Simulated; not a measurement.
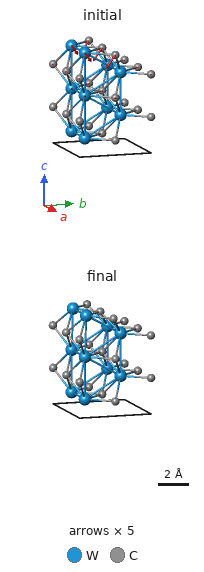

The structure of a slab of composition WC (cut from the P-6m2 phase) before (top) and after (bottom) a constrained relaxation, at one scale. The red arrows give the displacements, 5 times their true length.

A ball-and-stick model of the cell of the calculation, outlined in the plane, without the vacuum (origin shifted), seen slightly off an axis.

Case: clean slab, lower half held. The slab is the (1 1 0) face of WC. 8 atoms are held fixed.

Theory: DFT PBE, scalar-relativistic, plane waves, PAW.

Input file:
```yaml
crystal:
  lattice:
    - [5.6941517661, 0.0, 0.0]
    - [0.0, 5.0606569482, 0.0]
    - [0.0, 0.0, 22.8435433027]
  atoms:
    - { symbol: W, position: [0.0, 0.5, 0.3720963901] }
    - { symbol: W, position: [0.5, 0.5, 0.3720963901] }
    - { symbol: C, position: [0.25, 0.8333333333, 0.3720963901] }
    - { symbol: C, position: [0.75, 0.8333333333, 0.3720963901] }
    - { symbol: W, position: [0.0, 0.0, 0.436048195] }
    - { symbol: W, position: [0.5, 0.0, 0.436048195] }
    - { symbol: C, position: [0.25, 0.3333333333, 0.436048195] }
    - { symbol: C, position: [0.75, 0.3333333333, 0.436048195] }
    - { symbol: W, position: [0.0, 0.5, 0.5] }
    - { symbol: W, position: [0.5, 0.5, 0.5] }
    - { symbol: C, position: [0.25, 0.8333333333, 0.5] }
    - { symbol: C, position: [0.75, 0.8333333333, 0.5] }
    - { symbol: W, position: [0.0, 0.0, 0.563951805] }
    - { symbol: W, position: [0.5, 0.0, 0.563951805] }
    - { symbol: C, position: [0.25, 0.3333333333, 0.563951805] }
    - { symbol: C, position: [0.75, 0.3333333333, 0.563951805] }
    - { symbol: W, position: [0.0, 0.5, 0.6279036099] }
    - { symbol: W, position: [0.5, 0.5, 0.6279036099] }
    - { symbol: C, position: [0.25, 0.8333333333, 0.6279036099] }
    - { symbol: C, position: [0.75, 0.8333333333, 0.6279036099] }
basis:
  ecutwfc: 420
kpoints:
  mp_grid: { grid: [5, 6, 1] }
hamiltonian:
  xc: pbe
scf:
  occupations: { method: gaussian, width: 0.1 }
output:
  forces: true
  eigenvalues: true
  write_density: true
  write_potential: true
  elf: true
  volumetric_format: npy
relax:
  adjacent_minimum: "off"
  f_tol: 0.03
  max_steps: 70
  constraints: [{ sites: [0, 1, 2, 3, 4, 5, 6, 7] }]
efield:
  axis: 3
  dipole_correction: true
  ramp_width: 0.04
```

Launched with:
```bash
dft run input.yaml --threads 4 --pin off --max-ram 10240MiB --backend cpu --events-out ev --progress --plain --runs-dir out
```

Question: What changed between the two?

Answer: The largest moves, 0.22 Å, are those of C19 and C20. C19 goes at 36° to the normal (−c side). By element the largest moves are C 0.22 Å, W 0.16 Å. The lattice vectors keep their values. Some distances before and after: W17–C19 2.207 → 2.042 Å, W13–W17 2.922 → 2.782 Å, W10–W18 2.922 → 2.818 Å, W13–C19 2.207 → 2.156 Å. Among the angles between lasting bonds that change: W17–C20–W18 80.3° → 88.4°, W13–C20–W18 135.1° → 142.9°, W13–C16–W18 135.1° → 139.3°. After 4 geometry steps the energy has fallen by 1.003 eV per cell of the calculation. The largest force component left free by the constraints goes from 2.7 to 0.0071 eV/Å. The run took 73 s on 4 threads of Intel(R) Xeon(R) 6975P-C (Granite Rapids), with other jobs on the host, peak memory 2 GiB.
